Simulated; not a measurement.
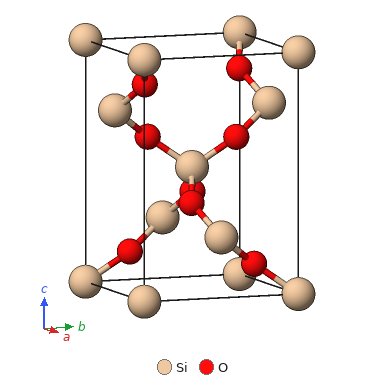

System: SiO₂, space group I-42d (No. 122). The picture shows the conventional cell.

Structure:
```yaml
crystal:
  lattice:
    - [-2.47324, 2.47324, 3.65636]
    - [2.47324, -2.47324, 3.65636]
    - [2.47324, 2.47324, -3.65636]
  atoms:
    - { symbol: Si, position: [0.00000, 0.00000, 0.00000] }
    - { symbol: Si, position: [0.75000, 0.25000, 0.50000] }
    - { symbol: O, position: [0.97317, 0.62500, 0.84817] }
    - { symbol: O, position: [0.37500, 0.22317, 0.34817] }
    - { symbol: O, position: [0.77683, 0.12500, 0.15183] }
    - { symbol: O, position: [0.87500, 0.02683, 0.65183] }
```

Method: third-order Birch-Murnaghan fit to density functional energies at scaled volumes of the given relaxed cell, shape and atoms relaxed at each volume (as far as symmetry leaves them free); energies count from the fitted minimum; plane waves with PAW datasets, Γ-centred k mesh. Level: r2SCAN, no spin polarisation.

- wave cutoff: 500 eV
- k mesh: 8×8×8
- occupations: Gaussian
- smearing width: 0.02 eV

Describe the result: the energy above the minimum, pressure and gap on the k mesh against volume. The volume takes the values 14.016, 14.463, 14.910, 15.358, 15.805 Å³/atom.

A third-order Birch–Murnaghan fit gives V0 = 14.91 Å³/atom, B0 = 23.2 GPa. The energy above the minimum is 4.2 meV/atom at volume 14.016 Å³/atom and 3.6 meV/atom at 15.805 Å³/atom; the lowest computed point is at volume 14.910 Å³/atom (0.0 meV/atom). The pressure falls from 1.55 GPa at volume 14.016 Å³/atom to −1.25 GPa at 15.805 Å³/atom, and changes sign near 14.91 Å³/atom. The gap on the k mesh stays open and runs from 6.797 eV at volume 14.016 Å³/atom to 6.332 eV at 15.805 Å³/atom.

```json
{"volume (Å³/atom)": "14.016", "energy above the minimum (meV/atom)": "4.2", "pressure (GPa)": "1.55", "gap on the k mesh (eV)": "6.797"}
{"volume (Å³/atom)": "14.463", "energy above the minimum (meV/atom)": "1.0", "pressure (GPa)": "0.76", "gap on the k mesh (eV)": "6.675"}
{"volume (Å³/atom)": "14.910", "energy above the minimum (meV/atom)": "0.0", "pressure (GPa)": "0.00", "gap on the k mesh (eV)": "6.557"}
{"volume (Å³/atom)": "15.358", "energy above the minimum (meV/atom)": "0.9", "pressure (GPa)": "-0.69", "gap on the k mesh (eV)": "6.442"}
{"volume (Å³/atom)": "15.805", "energy above the minimum (meV/atom)": "3.6", "pressure (GPa)": "-1.25", "gap on the k mesh (eV)": "6.332"}
```

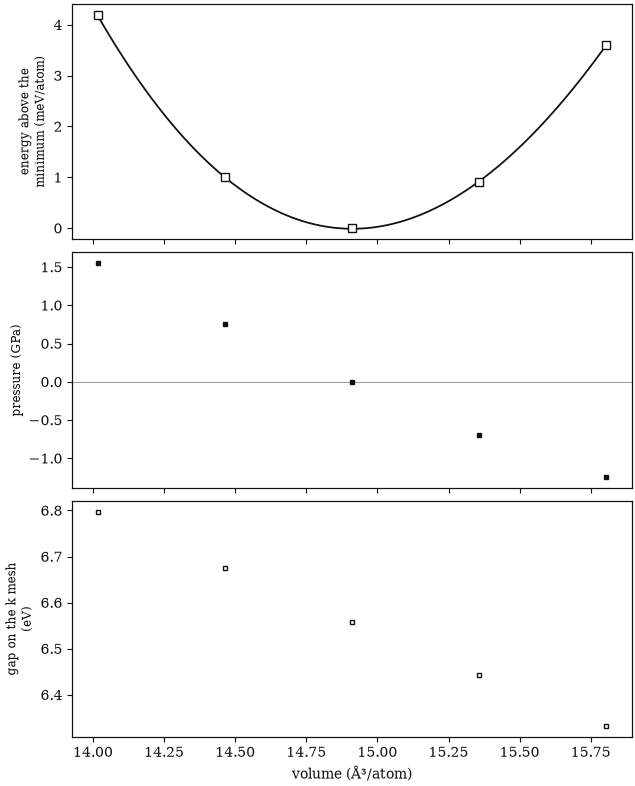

Wall times with 6 atoms in the input, where recorded: r2SCAN fixed-volume relaxation (4 runs), 2.3 to 2.5 min each; r2SCAN cell relaxation, 3.2 min. They ran on one thread of Arm Neoverse V1. Launch command: `dft run input.yaml --threads 1 --pin off --max-ram 2560MiB --backend cpu --events-out ev --progress --plain --runs-dir out`. Each time covers all that its run computed. The hosts were shared with other jobs. The program was a development build.
